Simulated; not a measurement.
**A Fermi-surface study of TiPd2 in space group Immm**

```
Ti Pd
1.0
    -1.54623    1.70746    4.32556
     1.54623   -1.70746    4.32556
     1.54623    1.70746   -4.32556
Ti Pd
1 2
Direct
  0.00000 0.00000 0.00000
  0.65766 0.65766 0.00000
  0.34234 0.34234 0.00000
```

Level of theory: DFT PBEsol, spin-orbit coupling, plane waves, PAW; levels and slopes on a k mesh at the converged density. Non-magnetic. With an inversion centre and no moment every band is doubly degenerate; a pair is shown and named once. The levels come from a k mesh of 14×14×14 points. Cell and positions as given, without relaxation (residual pressure −4 GPa). The cell comes from a database of computed structures, not from a measurement.

## 1. The sheets

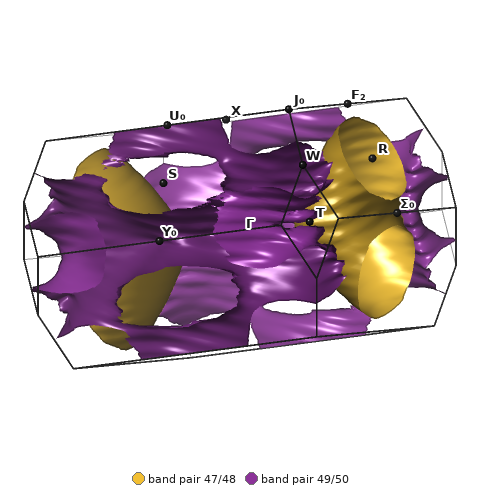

The figure shows the computed Fermi surface of this crystal. Each colour is one band. The brighter face of a sheet looks towards empty states.

Q: What does each sheet look like, and where are the electron and hole pockets?

A: Two doubly degenerate bands cross the Fermi level; this is a three-dimensional metal.

Band pair 47/48: one open hole tube parallel to Γ–X.
Band pair 49/50: an open sheet between a empty part that runs through the repeated zones in all directions and a filled one that does so in two.
The shape of the surface of band pair 47/48 changes its kind within 0.03 eV of this level, so small parts may appear, vanish, join or separate.

Q: What does the calculation give for N(E_F) and the Drude plasma frequency?

A: The density of states at the Fermi level is 1.5 states/eV per primitive cell. The intraband plasma frequencies along the cartesian axes x, y and z of the cell as given are 3.4, 4.0 and 3.2 eV.

## 2. Weight on the atoms

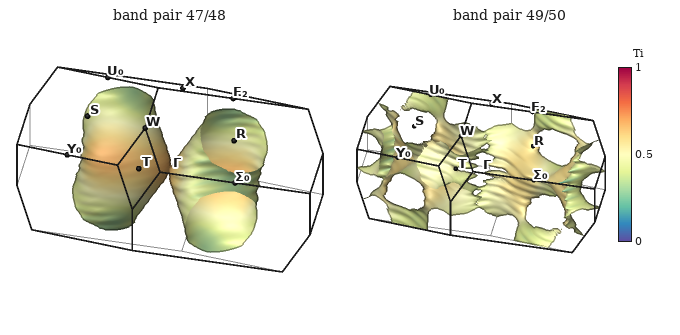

Fermi surface of this crystal, coloured by the weight of the states on Ti (Voronoi cells).

Q: On which elements do the states at the Fermi level lie?

A: Band pair 47/48: Ti (53 %) and Pd (47 %). Band pair 49/50: Pd (51 %) and Ti (49 %).

## 3. Cuts and bands

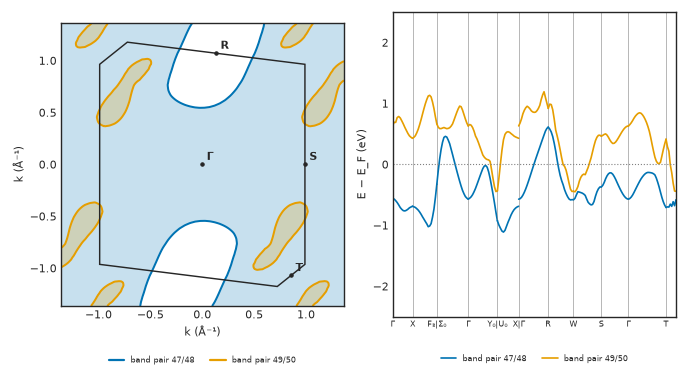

This crystal: cut through the Fermi surface in the plane through Γ, S and R, filled states shaded, and the bands that cross the Fermi level.

Q: Give each band's level at the labelled points, in eV from the Fermi level.

A:
```csv
band,Γ,X,S,R,T
band pair 47/48,−0.57,−0.69,−0.37,+0.61,−0.71
band pair 49/50,+0.63,+0.43,+0.46,+0.92,+0.41
```

Negative values are filled states.

The mesh is coarse (steps of 0.20 Å⁻¹). Necks and pockets thinner than about two mesh steps aren't resolved, so separate pockets may in truth be joined.

Cost: 16 min on 1 thread of Arm Neoverse V2, with other jobs on the host, peak memory 2.5 GiB.
